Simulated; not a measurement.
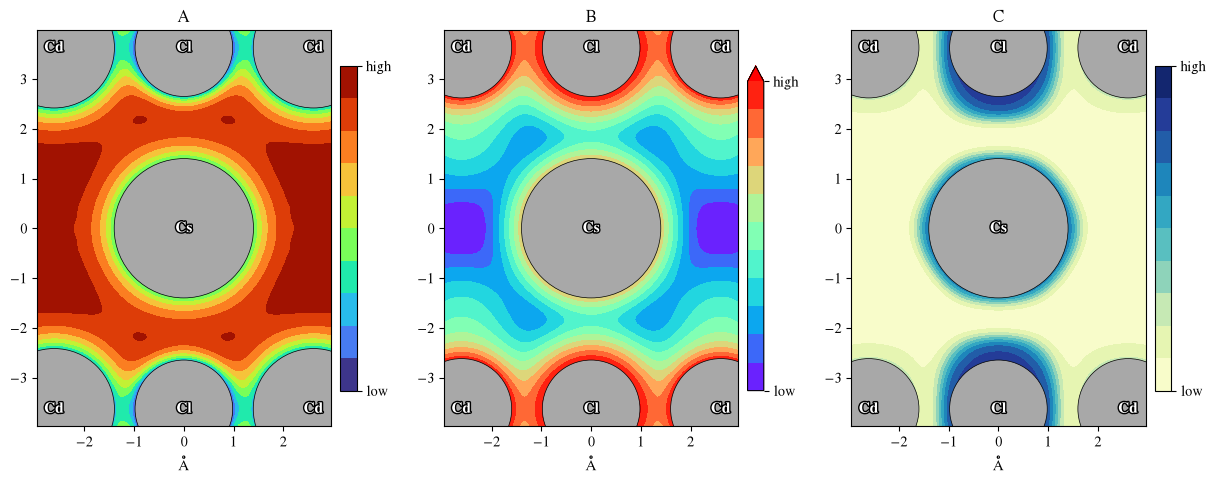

CsCdCl$_{3}$: 3 fields on the (011) plane of the conventional cell, with unlabelled colour scales. Grey discs cover the atomic cores.

Space group P4/mmm; changed on purpose from its base cell (biaxial strain in the a-b plane, c and atoms relaxed: +2.0 %).

The calculation used an electronic-structure code, DFT LDA, scalar-relativistic, plane waves, PAW.

```yaml
crystal:
  lattice:
    - [5.21442, 0.00000, 0.00000]
    - [0.00000, 5.21442, 0.00000]
    - [0.00000, 0.00000, 5.05083]
  atoms:
    - { symbol: Cs, position: [0.00000, 0.00000, 0.00000] }
    - { symbol: Cd, position: [0.50000, 0.50000, 0.50000] }
    - { symbol: Cl, position: [0.00000, 0.50000, 0.50000] }
    - { symbol: Cl, position: [0.50000, 0.00000, 0.50000] }
    - { symbol: Cl, position: [0.50000, 0.50000, 0.00000] }
```

Q: Which field does each panel show? The fields are: electron localisation function, electrostatic potential energy of an electron and valence pseudo-density.

A: Panel A: electrostatic potential energy of an electron (low next to the atoms, rising into the space between them). Panel B: valence pseudo-density. Panel C: electron localisation function. From the grid: Cs–Cl (3.63 Å): ρ at the midpoint is about 0.06 e/Å³; the ELF is about 0.05 at the midpoint; a largely ionic contact. Cd–Cl (2.61 Å): ρ is about 0.32 e/Å³ halfway; the ELF peaks at about 0.85 in the valence shell of Cl, 0.7 Å from its nucleus, and drops to about 0.10 between the two atoms (no localised pair shows between them).

Cost: the LDA cell relaxation behind this (5 atoms in its input) took 24 s of wall time on one thread of Arm Neoverse V1, with a peak memory of 0.44 GiB. Launch command: `dft run input.yaml --threads 1 --pin off --max-ram 2560MiB --backend cpu --events-out ev --progress --plain --runs-dir out`. The host was shared, so the time is rough. The program was a development build.
